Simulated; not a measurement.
# Two runs on Ta

System: Ta (P2₁/m, 2 atoms in the cell).
Method of run 1: DFT PBEsol, scalar-relativistic, plane waves, PAW, no spin polarisation.

The structure derives from a Materials Project entry. Text and figures count atoms from 1; the logs count them from 0 in places.

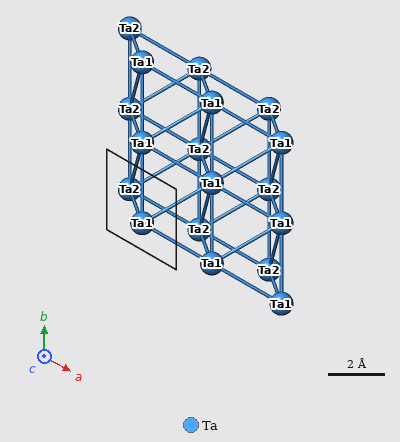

**Figure 1.** The structure (ball-and-stick view of the cell of the calculation, repeated 3 × 3 × 1, along the c axis; atoms are numbered from 1 in the order of the input). An atom can appear more than once, as a periodic image.

**Input, run 1**
```yaml
crystal:
  lattice:
    - [2.9003720726, 0.0, 0.0]
    - [-1.4501860363, 2.5117958953, 0.0]
    - [0.0, 0.0, 5.166274]
  atoms:
    - { symbol: Ta, position: [0.5115141591, 0.3333333333, 0.75] }
    - { symbol: Ta, position: [0.3333333333, 0.6666666667, 0.25] }
basis:
  ecutwfc: 420
kpoints:
  mp_grid: { grid: [18, 18, 10] }
hamiltonian:
  xc: pbesol
scf:
  occupations: { method: gaussian, width: 0.15 }
output:
  forces: true
  stress: true
  eigenvalues: true
```

Launched with:
```bash
dft run input.yaml --threads 1 --pin off --max-ram 2560MiB --backend cpu --events-out ev --progress --plain --runs-dir out
```

Hardware: 1 thread of Intel Xeon @ 2.70GHz, 189 GiB of memory available, shared host.

**Output, shortened to warnings, some set-up lines, iterations and results (run 1)**
```
Basis set: ecut = 420 eV, 725 PW (Γ), exchange–correlation on 40×40×72 points (8 copies of the dense FFT grid, shifted against one another)
Symmetry: 4 space group operations
k-points: 984 of 3240
Initial density: superposition of atomic densities (neutral atoms: chi_scale 0, normalization atom), corrected by the library's trained network
[...]
SCF iter   1: F=—  HF=-19612.448642 eV  |F-HF|=—  |Δ(HF+E_count)|=         —  Δρ=5.75e-3  dr2=7.00e-3  ethr=1.77e-3  ⟨swp⟩=5.1  Hψ=73687  notcnv=0
SCF iter   2: F=—  HF=-19612.447548 eV  |F-HF|=—  |Δ(HF+E_count)|=   1.09e-3  Δρ=3.43e-3  dr2=2.87e-3  ethr=2.69e-5  ⟨swp⟩=1.6  Hψ=26923  notcnv=0
SCF iter   3: F=—  HF=-19612.446866 eV  |F-HF|=—  |Δ(HF+E_count)|=   6.81e-4  Δρ=4.09e-4  dr2=3.66e-5  ethr=1.11e-5  ⟨swp⟩=2.1  Hψ=20285  notcnv=0
SCF iter   4: F=—  HF=-19612.446873 eV  |F-HF|=—  |Δ(HF+E_count)|=   6.26e-6  Δρ=1.26e-4  dr2=3.48e-6  ethr=1.41e-7  ⟨swp⟩=2.3  Hψ=27083  notcnv=0
SCF iter   5: F=-19612.446872 eV  HF=-19612.446872 eV  |F-HF|=1.72e-8  |Δ(HF+E_count)|=   5.40e-7  Δρ=1.78e-5  dr2=5.84e-8  ethr=1.34e-8  ⟨swp⟩=2.0  Hψ=20020  notcnv=0
SCF iter   6: F=-19612.446872 eV  HF=-19612.446872 eV  |F-HF|=1.84e-9  |Δ(HF+E_count)|=   8.94e-9  Δρ=4.03e-6  dr2=3.63e-9  ethr=2.24e-10  ⟨swp⟩=2.2  Hψ=59941  notcnv=0
SCF 1 converged in 6 iterations: F = -19612.446872 eV  dr2 = 3.63e-9
SCF converged after 6 iterations
Free energy (F): -19612.446872 eV
Harris-Foulkes:  -19612.446872 eV  (|F-HF|=1.84e-9)
Internal energy: -19612.416829 eV  (E = F + TS)
E sigma→0 (E₀):  -19612.431851 eV
Entropy (-TS):   -0.030043 eV (-15.022 meV/atom)
Fermi energy:    17.915079 eV
--- Per-component energies (eV) ---
  E_band       = -234.522631
  E_kinetic    = 729.795823
  E_local      = -1162.126129  (includes V_loc(G=0)·N_el)
  E_nonlocal   = 34.581191
  E_hartree    = 399.507160
  E_xc         = -432.790868
  E_vxc        = -406.089320  (∫ρ·V_xc dr)
  E_paw        = -16544.644449  (= ΣΔE_a)
  E_vpaw       = -229.697470  (= ΣTr[D̂ρ^β])
  E_aug_tail   = 0.000282  (compensation charges beyond the density's cutoff)
  E_ewald      = -2637.167134
  E_core_change = 0.427293  (= ΣΔE_core)
  E_smearing   = -0.030043  (= −TS)
  E_closure    = 0.000000  (closes the sum)
  Σ components = -19612.446872   (vs F -19612.446872, Δ=0.00e0)
--- Forces (eV/Å), atoms counted from 1 ---
  atom   1  Ta    -0.04472638    -0.54373189    -0.00000000
  atom   2  Ta     0.04472638     0.54373189     0.00000000
  max |Σ_I F_I| component: 0.00e0 eV/Å
--- Stress (GPa, compression-positive) ---
       -5.752527      -6.624999      -0.000000
       -6.624999      -4.925245      -0.000000
       -0.000000      -0.000000     -10.111281
  P = ⅓ Tr σ = -6.9297 GPa (-69.297 kbar)
```

The input of run 2 differs as follows (lines with − go, lines with + come):
```diff
-    - { symbol: Ta, position: [0.5115141591, 0.3333333333, 0.75] }
+    - { symbol: Ta, position: [0.5115141591, 0.3333333333, 0.6628966059] }
```

How does run 2 compare with run 1?

With the same functional and potentials, run 2 lies 458.9 meV per atom higher. The pressure goes from −6.93 to 7.83 GPa. The largest force goes from 0.546 to 4.031 eV/Å. The number of SCF iterations is the same. The irreducible k-points go from 984 to 1624. On the same kind of shared host run 2 took about 1.6 times as long.

**Output, shortened to warnings, some set-up lines, iterations and results (run 2)**
```
Basis set: ecut = 420 eV, 725 PW (Γ), exchange–correlation on 40×40×72 points (8 copies of the dense FFT grid, shifted against one another)
Symmetry: 2 space group operations
k-points: 1624 of 3240
Initial density: superposition of atomic densities (neutral atoms: chi_scale 0, normalization atom), corrected by the library's trained network
[...]
SCF iter   1: F=—  HF=-19611.531872 eV  |F-HF|=—  |Δ(HF+E_count)|=         —  Δρ=7.24e-3  dr2=1.08e-2  ethr=1.77e-3  ⟨swp⟩=5.1  Hψ=128049  notcnv=0
SCF iter   2: F=—  HF=-19611.529814 eV  |F-HF|=—  |Δ(HF+E_count)|=   2.06e-3  Δρ=4.13e-3  dr2=3.66e-3  ethr=4.15e-5  ⟨swp⟩=1.2  Hψ=41311  notcnv=0
SCF iter   3: F=—  HF=-19611.529073 eV  |F-HF|=—  |Δ(HF+E_count)|=   7.41e-4  Δρ=4.30e-4  dr2=5.54e-5  ethr=1.41e-5  ⟨swp⟩=2.4  Hψ=36334  notcnv=0
SCF iter   4: F=—  HF=-19611.529079 eV  |F-HF|=—  |Δ(HF+E_count)|=   6.35e-6  Δρ=9.43e-5  dr2=2.66e-6  ethr=2.13e-7  ⟨swp⟩=2.4  Hψ=48763  notcnv=0
SCF iter   5: F=—  HF=-19611.529079 eV  |F-HF|=—  |Δ(HF+E_count)|=   4.31e-7  Δρ=2.47e-5  dr2=2.27e-7  ethr=1.02e-8  ⟨swp⟩=2.1  Hψ=37528  notcnv=0
SCF iter   6: F=-19611.529079 eV  HF=-19611.529079 eV  |F-HF|=2.83e-9  |Δ(HF+E_count)|=   3.87e-8  Δρ=3.49e-6  dr2=6.07e-9  ethr=3.85e-10  ⟨swp⟩=4.7  Hψ=94250  notcnv=0
SCF 1 converged in 6 iterations: F = -19611.529079 eV  dr2 = 6.07e-9
SCF converged after 6 iterations
Free energy (F): -19611.529079 eV
Harris-Foulkes:  -19611.529079 eV  (|F-HF|=2.83e-9)
Internal energy: -19611.493344 eV  (E = F + TS)
E sigma→0 (E₀):  -19611.511211 eV
Entropy (-TS):   -0.035735 eV (-17.867 meV/atom)
Fermi energy:    17.964805 eV
--- Per-component energies (eV) ---
  E_band       = -234.968236
  E_kinetic    = 734.879446
  E_local      = -1322.232360  (includes V_loc(G=0)·N_el)
  E_nonlocal   = 36.941306
  E_hartree    = 477.053274
  E_xc         = -434.074729
  E_vxc        = -407.752666  (∫ρ·V_xc dr)
  E_paw        = -16545.724610  (= ΣΔE_a)
  E_vpaw       = -230.910057  (= ΣTr[D̂ρ^β])
  E_aug_tail   = 0.000295  (compensation charges beyond the density's cutoff)
  E_ewald      = -2558.763259
  E_core_change = 0.427293  (= ΣΔE_core)
  E_smearing   = -0.035735  (= −TS)
  E_closure    = 0.000000  (closes the sum)
  Σ components = -19611.529079   (vs F -19611.529079, Δ=0.00e0)
--- Forces (eV/Å), atoms counted from 1 ---
  atom   1  Ta    -0.06653286    -1.03228473     3.89621510
  atom   2  Ta     0.06653286     1.03228473    -3.89621510
  max |Σ_I F_I| component: 0.00e0 eV/Å
--- Stress (GPa, compression-positive) ---
        6.860273      -7.866027      -1.811012
       -7.866027       8.753248      -6.133873
       -1.811011      -6.133873       7.868664
  P = ⅓ Tr σ = 7.8274 GPa (78.274 kbar)
```

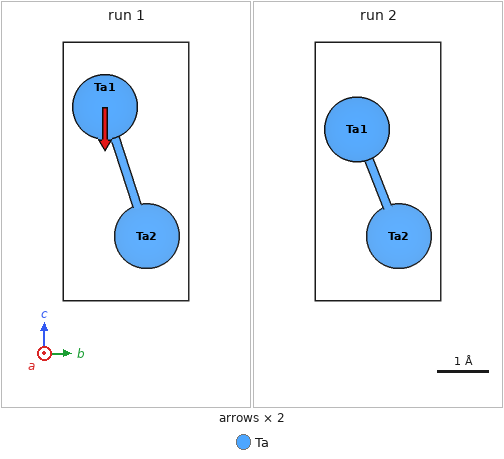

**Figure 2.** The two input geometries at one scale (ball-and-stick view of the cell of the calculation, along the a axis). The red arrows on the first give the shifts of the atoms relative to the cell, magnified 2 times. Ta1 moves most: 0.45 Å. The cell stays as it was. Among the contacts that change: Ta1–Ta2 2.894 → 3.302 Å.

**The two runs side by side**

```csv
quantity,run 1,run 2
outcome,converged,converged
free energy per atom (eV),−9806.2234,−9805.7645
"energy per atom, smearing taken to zero (eV)",−9806.2159,−9805.7556
gap on the mesh (eV),0.00,0.00
pressure (GPa),−6.93,7.83
largest force (eV/Å),0.546,4.031
SCF iterations,6,6
irreducible k-points,984,1624
plane waves at Γ,725,725
wall time (shared host),21 s,35 s
```

For both runs: Spin–orbit coupling is left out, which matters for Ta. For run 2: The cell is under a pressure of 7.8 GPa at this level, so it is not at its volume of zero pressure.
